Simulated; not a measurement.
## WTeSe: single-point calculation (part 2 of 3)

WTeSe (6 atoms in the cell); DFT PBE+U, scalar-relativistic, plane waves, PAW, Ueff = 8 eV on W atom 5 d; Ueff = 8 eV on W atom 6 d, spin-polarised; cutoff 420 eV, 6×6×1 k-mesh, Gaussian smearing of 0.05 eV, collinear spins. The structure derives from a Materials Project entry. It belongs to a series of runs on one base structure; here: random orbitals: harmonics, high filling.

Geometry of the input (Å; fractional positions):
```
3.4371  0.0000  0.0000
-1.7186  2.9766  0.0000
0.0000  0.0000  24.4741
Se 0.6667  0.3333  0.0833
Se 0.6667  0.3333  0.2176
Te 0.3333  0.6667  0.5277
Te 0.3333  0.6667  0.3751
W  0.3333  0.6667  0.1504
W  0.6667  0.3333  0.4514
```

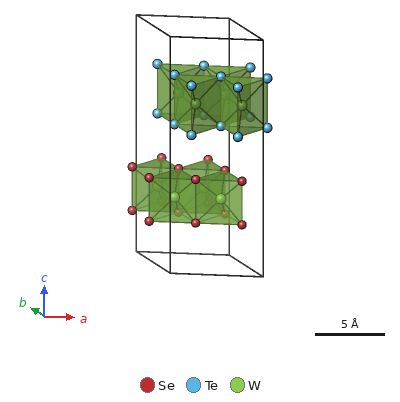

**Figure 1.** The structure as given in the input (polyhedral view of the 2 × 2 repeat of the cell, with the vacuum cut short, seen slightly off an axis; polyhedra are completed across the faces of the cell).

## What the program printed, continued
```
SCF iter   1: F=—  HF=-45643.315758 eV  |F-HF|=—  |Δ(HF+E_count)|=         —  Δρ=3.50e-2 (↑3.49e-2 ↓3.50e-2)  dr2=1.33e1  dr2_m=1.23e0  M=0.613 μB ∫|m|=3.403 μB  β_m=0.30  ethr=3.10e-3  ⟨swp⟩=8.0  Hψ=6343  notcnv=0  defer=28
preconditioner: auto → Resta (q_TF=auto, 2.309 Å⁻¹)  ε∞=3.0  [insulator: Δε(μ)=0.098 eV  Ē_g=9.897 eV  σ=0.050 eV  W_gap=0.57  n_scr=58 (ndim 8)  ℏωp=14.1 eV  f_vac=0.422  D(μ)=6.32/eV (n_scr^D=34)  ε∞_Penn≈3.0  vacuum switching on, ρ_ref=7.1e-3 e/Å³]
spin=Collinear: Resta preconditioning applied to the charge; magnetization (m = ρ↑ − ρ↓) channel mixes plain (no charge-response kernel on spin).
SCF iter   2: F=—  HF=-45641.156002 eV  |F-HF|=—  |Δ(HF+E_count)|=    2.16e0  Δρ=2.18e-2 (↑2.14e-2 ↓2.18e-2)  dr2=1.79e0  dr2_m=6.54e-1  M=0.832 μB ∫|m|=3.352 μB  β_m=0.30  ethr=3.10e-3  ⟨swp⟩=3.7  Hψ=2946  notcnv=0  defer=100
SCF iter   3: F=—  HF=-45640.962437 eV  |F-HF|=—  |Δ(HF+E_count)|=   1.94e-1  Δρ=1.46e-2 (↑1.46e-2 ↓1.33e-2)  dr2=2.05e0  dr2_m=3.26e-1  M=0.557 μB ∫|m|=3.412 μB  β_m=0.30  ethr=1.95e-3  ⟨swp⟩=2.8  Hψ=2140  notcnv=0  defer=95
SCF iter   4: F=—  HF=-45641.905530 eV  |F-HF|=—  |Δ(HF+E_count)|=   9.43e-1  Δρ=1.69e-2 (↑1.10e-2 ↓1.69e-2)  dr2=4.56e1  dr2_m=1.71e-1  M=0.230 μB ∫|m|=3.491 μB  β_m=0.30  ethr=1.95e-3  ⟨swp⟩=3.0  Hψ=2576  notcnv=0  defer=116
SCF iter   5: F=—  HF=-45641.015479 eV  |F-HF|=—  |Δ(HF+E_count)|=   8.90e-1  Δρ=8.10e-3 (↑6.81e-3 ↓8.10e-3)  dr2=6.01e-1  dr2_m=9.82e-2  M=0.806 μB ∫|m|=3.459 μB  β_m=0.30  ethr=1.95e-3  ⟨swp⟩=2.3  Hψ=1927  notcnv=0  defer=127
SCF iter   6: F=—  HF=-45641.018628 eV  |F-HF|=—  |Δ(HF+E_count)|=   3.15e-3  Δρ=4.99e-3 (↑4.96e-3 ↓4.99e-3)  dr2=7.35e-2  dr2_m=5.25e-2  M=0.777 μB ∫|m|=3.462 μB  β_m=0.30  ethr=6.53e-4  ⟨swp⟩=2.6  Hψ=2098  notcnv=0  defer=107
SCF iter   7: F=—  HF=-45641.042600 eV  |F-HF|=—  |Δ(HF+E_count)|=   2.40e-2  Δρ=4.71e-3 (↑4.71e-3 ↓3.12e-3)  dr2=5.35e-1  dr2_m=3.27e-2  M=0.764 μB ∫|m|=3.464 μB  β_m=0.30  ethr=7.99e-5  ⟨swp⟩=2.0  Hψ=1981  notcnv=0  defer=107
SCF iter   8: F=—  HF=-45641.051041 eV  |F-HF|=—  |Δ(HF+E_count)|=   8.44e-3  Δρ=2.86e-3 (↑2.74e-3 ↓2.86e-3)  dr2=1.00e-2  dr2_m=1.71e-2  M=0.895 μB ∫|m|=3.485 μB  β_m=0.30  ethr=7.99e-5  ⟨swp⟩=1.8  Hψ=1519  notcnv=0  defer=107
SCF iter   9: F=—  HF=-45641.058200 eV  |F-HF|=—  |Δ(HF+E_count)|=   7.16e-3  Δρ=2.08e-3 (↑1.86e-3 ↓2.08e-3)  dr2=1.57e-2  dr2_m=8.75e-3  M=0.897 μB ∫|m|=3.504 μB  β_m=0.30  ethr=1.09e-5  ⟨swp⟩=2.0  Hψ=1949  notcnv=0  defer=107
SCF iter  10: F=—  HF=-45641.063105 eV  |F-HF|=—  |Δ(HF+E_count)|=   4.91e-3  Δρ=1.82e-3 (↑1.82e-3 ↓1.48e-3)  dr2=2.69e-2  dr2_m=6.10e-3  M=0.921 μB ∫|m|=3.504 μB  β_m=0.30  ethr=1.09e-5  ⟨swp⟩=1.2  Hψ=1527  notcnv=0  defer=107
SCF iter  11: F=—  HF=-45641.065749 eV  |F-HF|=—  |Δ(HF+E_count)|=   2.64e-3  Δρ=1.12e-3 (↑1.12e-3 ↓1.11e-3)  dr2=2.28e-4  dr2_m=2.84e-3  M=0.926 μB ∫|m|=3.519 μB  β_m=0.30  ethr=1.09e-5  ⟨swp⟩=1.4  Hψ=1498  notcnv=0  defer=107
SCF iter  12: F=—  HF=-45641.067439 eV  |F-HF|=—  |Δ(HF+E_count)|=   1.69e-3  Δρ=8.39e-4 (↑8.39e-4 ↓8.38e-4)  dr2=3.39e-4  dr2_m=1.61e-3  M=0.933 μB ∫|m|=3.526 μB  β_m=0.30  ethr=2.48e-7  ⟨swp⟩=3.0  Hψ=2634  notcnv=0  defer=107
SCF iter  13: F=—  HF=-45641.068455 eV  |F-HF|=—  |Δ(HF+E_count)|=   1.02e-3  Δρ=6.23e-4 (↑6.23e-4 ↓6.21e-4)  dr2=1.10e-4  dr2_m=8.85e-4  M=0.937 μB ∫|m|=3.532 μB  β_m=0.30  ethr=2.48e-7  ⟨swp⟩=2.0  Hψ=2192  notcnv=0  defer=107
Mixer restart at iter 13: flushing history
spin-set hold released at iteration 13 (site moments contracting): the magnetisation degrees of freedom join the quasi-Newton model from the next iteration; the mixer history was flushed
SCF iter  14: F=—  HF=-45644.081716 eV  |F-HF|=—  |Δ(HF+E_count)|=         —  Δρ=8.91e-3 (↑8.91e-3 ↓7.64e-3)  dr2=1.77e0  dr2_m=4.31e-2  M=0.542 μB ∫|m|=3.476 μB  β_m=0.30  ethr=1.20e-7  ⟨swp⟩=5.7  Hψ=4352  notcnv=0  defer=107
SCF iter  15: F=—  HF=-45646.152001 eV  |F-HF|=—  |Δ(HF+E_count)|=    2.07e0  Δρ=8.26e-3 (↑8.26e-3 ↓6.93e-3)  dr2=1.04e0  dr2_m=5.09e-2  M=0.556 μB ∫|m|=3.336 μB  β_m=0.65  ethr=1.20e-7  ⟨swp⟩=5.6  Hψ=5513  notcnv=0  defer=104
SCF iter  16: F=—  HF=-45649.594694 eV  |F-HF|=—  |Δ(HF+E_count)|=    3.44e0  Δρ=9.05e-3 (↑4.71e-3 ↓9.05e-3)  dr2=2.07e0  dr2_m=5.92e-2  M=0.000 μB ∫|m|=2.641 μB  β_m=0.65  ethr=1.20e-7  ⟨swp⟩=6.3  Hψ=6570  notcnv=0  defer=108
SCF iter  17: F=—  HF=-45649.846081 eV  |F-HF|=—  |Δ(HF+E_count)|=   2.51e-1  Δρ=9.02e-3 (↑9.02e-3 ↓4.19e-3)  dr2=7.44e0  dr2_m=5.50e-2  M=0.510 μB ∫|m|=2.698 μB  β_m=0.56  ethr=1.20e-7  ⟨swp⟩=5.0  Hψ=5437  notcnv=0  defer=111  recentre
SCF iter  18: F=—  HF=-45649.967922 eV  |F-HF|=—  |Δ(HF+E_count)|=   1.22e-1  Δρ=5.35e-3 (↑4.13e-3 ↓5.35e-3)  dr2=1.21e0  dr2_m=3.50e-2  M=0.000 μB ∫|m|=2.501 μB  β_m=0.70  ethr=1.20e-7  ⟨swp⟩=5.1  Hψ=5358  notcnv=0  defer=98
SCF iter  19: F=—  HF=-45650.448860 eV  |F-HF|=—  |Δ(HF+E_count)|=   4.81e-1  Δρ=4.05e-3 (↑2.52e-3 ↓4.05e-3)  dr2=7.94e-1  dr2_m=1.18e-2  M=-0.056 μB ∫|m|=2.652 μB  β_m=0.72  ethr=1.20e-7  ⟨swp⟩=5.3  Hψ=5549  notcnv=0  defer=111
SCF iter  20: F=—  HF=-45650.537181 eV  |F-HF|=—  |Δ(HF+E_count)|=   8.83e-2  Δρ=3.30e-3 (↑3.30e-3 ↓2.45e-3)  dr2=5.39e-1  dr2_m=1.05e-2  M=-0.030 μB ∫|m|=2.883 μB  β_m=0.66  ethr=1.20e-7  ⟨swp⟩=5.3  Hψ=5351  notcnv=0  defer=107
SCF iter  21: F=—  HF=-45650.568298 eV  |F-HF|=—  |Δ(HF+E_count)|=   3.11e-2  Δρ=2.54e-3 (↑2.54e-3 ↓1.45e-3)  dr2=1.15e-1  dr2_m=5.85e-3  M=0.000 μB ∫|m|=3.043 μB  β_m=0.83  ethr=1.20e-7  ⟨swp⟩=5.0  Hψ=5122  notcnv=0  defer=97
SCF iter  22: F=—  HF=-45650.622168 eV  |F-HF|=—  |Δ(HF+E_count)|=   5.39e-2  Δρ=1.89e-3 (↑1.61e-3 ↓1.89e-3)  dr2=2.70e-1  dr2_m=3.63e-3  M=0.002 μB ∫|m|=3.213 μB  β_m=0.83  ethr=1.20e-7  ⟨swp⟩=5.0  Hψ=4759  notcnv=0  defer=94
SCF iter  23: F=—  HF=-45650.660035 eV  |F-HF|=—  |Δ(HF+E_count)|=   3.79e-2  Δρ=2.87e-3 (↑2.87e-3 ↓2.07e-3)  dr2=2.73e-2  dr2_m=1.16e-2  M=0.349 μB ∫|m|=3.399 μB  β_m=0.70  ethr=1.20e-7  ⟨swp⟩=5.0  Hψ=4768  notcnv=0  defer=97
SCF iter  24: F=—  HF=-45650.729556 eV  |F-HF|=—  |Δ(HF+E_count)|=   6.95e-2  Δρ=1.73e-3 (↑1.73e-3 ↓1.39e-3)  dr2=5.71e-3  dr2_m=4.33e-3  M=0.444 μB ∫|m|=3.619 μB  β_m=0.93  ethr=1.20e-7  ⟨swp⟩=4.3  Hψ=4644  notcnv=0  defer=122
SCF iter  25: F=—  HF=-45650.760073 eV  |F-HF|=—  |Δ(HF+E_count)|=   3.05e-2  Δρ=1.02e-3 (↑9.12e-4 ↓1.02e-3)  dr2=3.17e-2  dr2_m=9.46e-4  M=0.444 μB ∫|m|=3.677 μB  β_m=0.87  ethr=1.20e-7  ⟨swp⟩=4.5  Hψ=4077  notcnv=0  defer=120
SCF iter  26: F=—  HF=-45650.766890 eV  |F-HF|=—  |Δ(HF+E_count)|=   6.82e-3  Δρ=7.05e-4 (↑4.92e-4 ↓7.05e-4)  dr2=1.44e-2  dr2_m=6.14e-4  M=0.444 μB ∫|m|=3.714 μB  β_m=0.24  ethr=1.20e-7  ⟨swp⟩=4.0  Hψ=3990  notcnv=0  defer=122
SCF iter  27: F=—  HF=-45650.773713 eV  |F-HF|=—  |Δ(HF+E_count)|=   6.82e-3  Δρ=7.90e-4 (↑5.05e-4 ↓7.90e-4)  dr2=5.19e-3  dr2_m=7.40e-4  M=0.446 μB ∫|m|=3.747 μB  β_m=0.97  ethr=1.20e-7  ⟨swp⟩=3.7  Hψ=3410  notcnv=0  defer=122
SCF iter  28: F=—  HF=-45650.798013 eV  |F-HF|=—  |Δ(HF+E_count)|=   2.43e-2  Δρ=8.09e-4 (↑8.09e-4 ↓7.60e-4)  dr2=4.38e-2  dr2_m=8.49e-4  M=0.520 μB ∫|m|=3.813 μB  β_m=0.98  ethr=1.20e-7  ⟨swp⟩=4.7  Hψ=4232  notcnv=0  defer=122  recentre
SCF iter  29: F=—  HF=-45650.799282 eV  |F-HF|=—  |Δ(HF+E_count)|=   1.27e-3  Δρ=7.68e-4 (↑5.10e-4 ↓7.68e-4)  dr2=2.44e-2  dr2_m=6.51e-4  M=0.444 μB ∫|m|=3.820 μB  β_m=0.36  ethr=1.20e-7  ⟨swp⟩=3.0  Hψ=3273  notcnv=0  defer=124
SCF iter  30: F=—  HF=-45650.820024 eV  |F-HF|=—  |Δ(HF+E_count)|=   2.07e-2  Δρ=7.31e-4 (↑7.31e-4 ↓6.90e-4)  dr2=6.87e-2  dr2_m=6.62e-4  M=0.444 μB ∫|m|=3.834 μB  β_m=0.15  ethr=1.20e-7  ⟨swp⟩=4.5  Hψ=3909  notcnv=0  defer=123  recentre
SCF iter  31: F=—  HF=-45650.817026 eV  |F-HF|=—  |Δ(HF+E_count)|=   3.00e-3  Δρ=6.53e-4 (↑4.57e-4 ↓6.53e-4)  dr2=1.16e-2  dr2_m=5.33e-4  M=0.507 μB ∫|m|=3.799 μB  β_m=0.14  ethr=1.20e-7  ⟨swp⟩=3.0  Hψ=3138  notcnv=0  defer=124
SCF iter  32: F=—  HF=-45650.841293 eV  |F-HF|=—  |Δ(HF+E_count)|=   2.43e-2  Δρ=8.22e-4 (↑8.22e-4 ↓6.28e-4)  dr2=1.99e-2  dr2_m=8.75e-4  M=0.446 μB ∫|m|=3.840 μB  β_m=0.54  ethr=1.20e-7  ⟨swp⟩=4.1  Hψ=4372  notcnv=0  defer=122
SCF iter  33: F=—  HF=-45650.870531 eV  |F-HF|=—  |Δ(HF+E_count)|=   2.92e-2  Δρ=1.13e-3 (↑7.13e-4 ↓1.13e-3)  dr2=6.08e-2  dr2_m=1.30e-3  M=0.456 μB ∫|m|=3.876 μB  β_m=0.81  ethr=1.20e-7  ⟨swp⟩=5.7  Hψ=4861  notcnv=0  defer=122  recentre
SCF iter  34: F=—  HF=-45650.861293 eV  |F-HF|=—  |Δ(HF+E_count)|=   9.24e-3  Δρ=7.80e-4 (↑7.80e-4 ↓5.46e-4)  dr2=1.06e-2  dr2_m=7.29e-4  M=0.446 μB ∫|m|=3.792 μB  β_m=0.90  ethr=1.20e-7  ⟨swp⟩=4.8  Hψ=4474  notcnv=0  defer=123
SCF iter  35: F=—  HF=-45650.884167 eV  |F-HF|=—  |Δ(HF+E_count)|=   2.29e-2  Δρ=5.98e-4 (↑5.98e-4 ↓4.51e-4)  dr2=1.33e-2  dr2_m=4.03e-4  M=0.447 μB ∫|m|=3.732 μB  β_m=0.76  ethr=1.20e-7  ⟨swp⟩=4.7  Hψ=4373  notcnv=0  defer=123
SCF iter  36: F=—  HF=-45650.893075 eV  |F-HF|=—  |Δ(HF+E_count)|=   8.91e-3  Δρ=4.66e-4 (↑2.48e-4 ↓4.66e-4)  dr2=3.09e-3  dr2_m=2.45e-4  M=0.447 μB ∫|m|=3.707 μB  β_m=0.84  ethr=1.20e-7  ⟨swp⟩=5.0  Hψ=4393  notcnv=0  defer=119
SCF iter  37: F=—  HF=-45650.893298 eV  |F-HF|=—  |Δ(HF+E_count)|=   2.23e-4  Δρ=5.03e-4 (↑5.03e-4 ↓3.03e-4)  dr2=2.46e-3  dr2_m=2.46e-4  M=0.445 μB ∫|m|=3.641 μB  β_m=0.76  ethr=1.20e-7  ⟨swp⟩=4.0  Hψ=3762  notcnv=0  defer=118
SCF iter  38: F=—  HF=-45650.898124 eV  |F-HF|=—  |Δ(HF+E_count)|=   4.83e-3  Δρ=1.87e-4 (↑1.87e-4 ↓1.60e-4)  dr2=1.64e-4  dr2_m=5.40e-5  M=0.445 μB ∫|m|=3.585 μB  β_m=0.88  ethr=1.20e-7  ⟨swp⟩=4.7  Hψ=4150  notcnv=0  defer=118
SCF iter  39: F=—  HF=-45650.898760 eV  |F-HF|=—  |Δ(HF+E_count)|=   6.36e-4  Δρ=2.13e-4 (↑1.76e-4 ↓2.13e-4)  dr2=1.99e-4  dr2_m=6.25e-5  M=0.444 μB ∫|m|=3.540 μB  β_m=0.91  ethr=1.20e-7  ⟨swp⟩=3.0  Hψ=3050  notcnv=0  defer=118
SCF iter  40: F=—  HF=-45650.899327 eV  |F-HF|=—  |Δ(HF+E_count)|=   5.67e-4  Δρ=1.43e-4 (↑1.43e-4 ↓8.36e-5)  dr2=6.50e-4  dr2_m=1.78e-5  M=0.444 μB ∫|m|=3.526 μB  β_m=0.87  ethr=1.20e-7  ⟨swp⟩=3.1  Hψ=2880  notcnv=0  defer=118
SCF iter  41: F=—  HF=-45650.899485 eV  |F-HF|=—  |Δ(HF+E_count)|=   1.58e-4  Δρ=1.13e-4 (↑8.39e-5 ↓1.13e-4)  dr2=1.06e-4  dr2_m=1.42e-5  M=0.444 μB ∫|m|=3.523 μB  β_m=0.88  ethr=1.20e-7  ⟨swp⟩=3.0  Hψ=2948  notcnv=0  defer=119
SCF iter  42: F=—  HF=-45650.899621 eV  |F-HF|=—  |Δ(HF+E_count)|=   1.36e-4  Δρ=6.44e-5 (↑6.44e-5 ↓4.95e-5)  dr2=1.82e-5  dr2_m=4.65e-6  M=0.444 μB ∫|m|=3.519 μB  β_m=0.94  ethr=1.15e-7  ⟨swp⟩=2.0  Hψ=2521  notcnv=0  defer=119
SCF iter  43: F=—  HF=-45650.899877 eV  |F-HF|=—  |Δ(HF+E_count)|=   2.56e-4  Δρ=4.74e-5 (↑2.61e-5 ↓4.74e-5)  dr2=4.44e-5  dr2_m=9.79e-7  M=0.444 μB ∫|m|=3.510 μB  β_m=0.91  ethr=1.97e-8  ⟨swp⟩=3.0  Hψ=2961  notcnv=0  defer=120
SCF iter  44: F=—  HF=-45650.899907 eV  |F-HF|=—  |Δ(HF+E_count)|=   2.99e-5  Δρ=3.01e-5 (↑3.01e-5 ↓2.19e-5)  dr2=2.34e-5  dr2_m=5.54e-7  M=0.444 μB ∫|m|=3.510 μB  β_m=0.88  ethr=1.97e-8  ⟨swp⟩=2.9  Hψ=2772  notcnv=0  defer=120
SCF iter  45: F=—  HF=-45650.899920 eV  |F-HF|=—  |Δ(HF+E_count)|=   1.32e-5  Δρ=2.69e-5 (↑2.69e-5 ↓2.31e-5)  dr2=6.92e-5  dr2_m=2.83e-7  M=0.444 μB ∫|m|=3.508 μB  β_m=0.67  ethr=1.97e-8  ⟨swp⟩=2.7  Hψ=2701  notcnv=0  defer=120  recentre
SCF iter  46: F=—  HF=-45650.899919 eV  |F-HF|=—  |Δ(HF+E_count)|=   1.12e-6  Δρ=1.19e-5 (↑1.19e-5 ↓1.12e-5)  dr2=2.75e-6  dr2_m=1.64e-7  M=0.444 μB ∫|m|=3.506 μB  β_m=0.84  ethr=1.97e-8  ⟨swp⟩=2.0  Hψ=1928  notcnv=0  defer=120
SCF iter  47: F=—  HF=-45650.899922 eV  |F-HF|=—  |Δ(HF+E_count)|=   3.51e-6  Δρ=1.07e-5 (↑6.96e-6 ↓1.07e-5)  dr2=3.30e-6  dr2_m=7.04e-8  M=0.444 μB ∫|m|=3.504 μB  β_m=0.80  ethr=2.99e-9  ⟨swp⟩=2.5  Hψ=2305  notcnv=0  defer=120
SCF iter  48: F=—  HF=-45650.899923 eV  |F-HF|=—  |Δ(HF+E_count)|=   7.49e-7  Δρ=6.27e-6 (↑5.66e-6 ↓6.27e-6)  dr2=4.17e-7  dr2_m=5.66e-8  M=0.444 μB ∫|m|=3.504 μB  β_m=0.90  ethr=2.99e-9  ⟨swp⟩=2.0  Hψ=1770  notcnv=0  defer=120
SCF iter  49: F=—  HF=-45650.899925 eV  |F-HF|=—  |Δ(HF+E_count)|=   1.51e-6  Δρ=5.30e-6 (↑4.40e-6 ↓5.30e-6)  dr2=4.97e-7  dr2_m=4.10e-8  M=0.444 μB ∫|m|=3.504 μB  β_m=0.95  ethr=4.53e-10  ⟨swp⟩=3.0  Hψ=2801  notcnv=0  defer=120
SCF iter  50: F=—  HF=-45650.899926 eV  |F-HF|=—  |Δ(HF+E_count)|=   1.23e-6  Δρ=5.53e-6 (↑5.49e-6 ↓5.53e-6)  dr2=1.29e-6  dr2_m=3.73e-8  M=0.444 μB ∫|m|=3.503 μB  β_m=0.90  ethr=4.53e-10  ⟨swp⟩=3.0  Hψ=2696  notcnv=0  defer=120
SCF iter  51: F=—  HF=-45650.899927 eV  |F-HF|=—  |Δ(HF+E_count)|=   1.53e-6  Δρ=5.42e-6 (↑5.42e-6 ↓5.05e-6)  dr2=4.36e-7  dr2_m=3.50e-8  M=0.444 μB ∫|m|=3.503 μB  β_m=0.79  ethr=4.53e-10  ⟨swp⟩=3.1  Hψ=2813  notcnv=0  defer=120
SCF iter  52: F=—  HF=-45650.899929 eV  |F-HF|=—  |Δ(HF+E_count)|=   1.62e-6  Δρ=5.90e-6 (↑5.90e-6 ↓3.38e-6)  dr2=3.32e-7  dr2_m=3.69e-8  M=0.444 μB ∫|m|=3.503 μB  β_m=0.90  ethr=4.53e-10  ⟨swp⟩=3.4  Hψ=2881  notcnv=0  defer=120
SCF iter  53: F=—  HF=-45650.899931 eV  |F-HF|=—  |Δ(HF+E_count)|=   1.63e-6  Δρ=4.91e-6 (↑4.91e-6 ↓3.08e-6)  dr2=2.14e-7  dr2_m=3.15e-8  M=0.444 μB ∫|m|=3.503 μB  β_m=0.95  ethr=3.61e-10  ⟨swp⟩=3.4  Hψ=2827  notcnv=0  defer=120
```

Timing: the run behind this (6 atoms in its input) needed 57 s on 4 threads of Intel Xeon Platinum 8488C (Sapphire Rapids), with a peak memory of 1 GiB. Command: `dft run input.yaml --threads 4 --pin off --max-ram 6144MiB --backend cpu --events-out ev --progress --plain --runs-dir out`. The host was shared with other jobs. The program was a development build.
